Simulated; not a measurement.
Consider HfS.

Input

```
crystal:
  lattice:
    - [3.4021558285, 0.0, 0.0]
    - [-1.7010779143, 2.9829698801, 0.0]
    - [0.0, 0.0, 3.4292016676]
  atoms:
    - { symbol: Hf, position: [-0.0051165451, -0.0102330903, 0.0] }
    - { symbol: S, position: [0.6717832151, 0.3435664203, 0.5] }
basis:
  ecutwfc: 420
kpoints:
  mp_grid: { grid: [15, 15, 12] }
hamiltonian:
  xc: pbesol
scf:
  occupations: { method: gaussian, width: 0.1 }
output:
  forces: true
  stress: true
  eigenvalues: true
  write_density: true
  write_potential: true
  elf: true
  volumetric_format: npy
```

Command:

```sh
dft run input.yaml --threads 1 --pin off --max-ram 1331MiB --backend cpu --events-out ev --progress --plain --runs-dir out
```

Below, planes, directions and counts refer to the conventional cell (a = 3.43 Å, b = 3.40 Å, c = 5.97 Å, α = 90.00°, β = 90.00°, γ = 90.00°).

Space group Amm2; a structure from a database of computed crystals, not necessarily the ambient phase; changed on purpose from its base cell (strained and moved within a subgroup); not relaxed (largest force 0.5 eV/Å); computed pressure about −6 GPa in this cell.

The calculation used DFT PBEsol, scalar-relativistic, plane waves, PAW.

### Predict the valence pseudo-density and electron localisation function between the atoms.

Hf–S (2.64 Å): ρ at the midpoint is about 0.35 e/Å³; the ELF peaks at about 0.85 in the valence shell of S, 0.8 Å from its nucleus, and is about 0.30 at the midpoint; no shared electron pair shows on this line.
The ELF has a maximum of about 0.80 in the space between the atoms, on no atom or two-centre bond.

### Metal or insulator at this level of theory?

It has no gap at the Fermi level in this calculation.

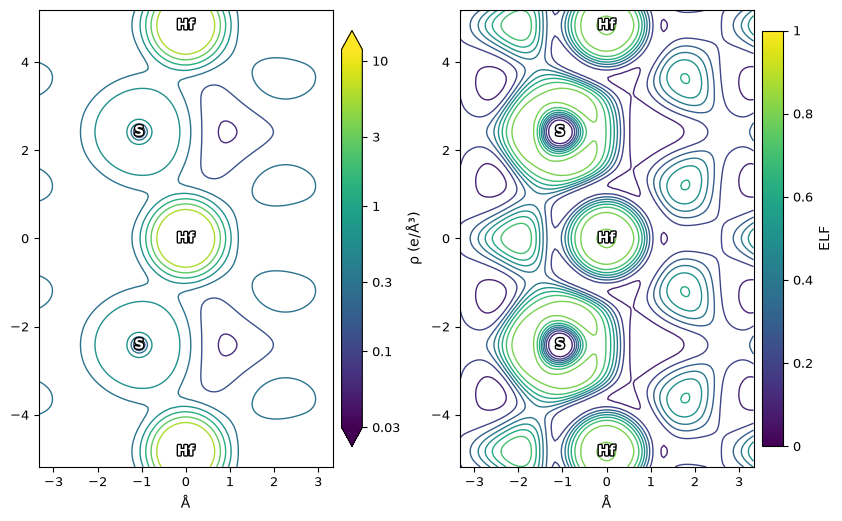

Computed valence pseudo-density and electron localisation function on the (110) plane of the conventional cell, in this order. 

The density is the valence pseudo-density of a PAW calculation; it isn't the true density close to the nuclei.

The PBEsol single point behind this (2 atoms in its input) took 48 s (wall time) on one thread (processor not recorded). The program was a development build.
